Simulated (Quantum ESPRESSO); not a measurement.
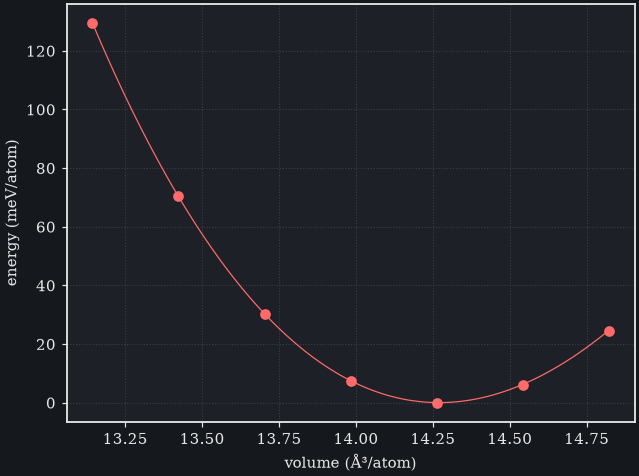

Plotted: energy against volume for Os, space group P6_3/mmc (No. 194).

Cell as given: a = 2.734 Å, b = 2.734 Å, c = 4.320 Å, α = 90.00°, β = 90.00°, γ = 120.00°; 2 atoms.

Method: plane-wave DFT, no spin polarisation; energies at scaled volumes of the given cell, shape and fractions fixed, counted from the fit's minimum, third-order Birch-Murnaghan fit (Quantum ESPRESSO 7.5). Level: PBE.

- k mesh: 11×11×6
- occupations: Fermi–Dirac
- smearing width: 0.05 eV
- potentials: SSSP 1.3 efficiency PBE
- wave cutoff: 748.3 eV
- density cutoff: 5987 eV

The numbers behind the figure:

| volume (Å³/atom) | energy (meV/atom) |
| --- | --- |
| 13.14 | 130 |
| 13.42 | 70 |
| 13.70 | 30 |
| 13.98 | 8 |
| 14.26 | 0 |
| 14.54 | 6 |
| 14.82 | 25 |

Caveats: the atomic fractions, and in a volume scan the shape, are frozen while scaling, which makes layered, chain and framework solids too stiff.

Cost: the PBE equation of state behind this (2 atoms in its input) took 2.8 min (wall time) on one thread of AMD EPYC 9R45 (Zen 5). The command was `OMP_NUM_THREADS=1 pw.x -in pw.in > pw.out`. The host was shared with other jobs.
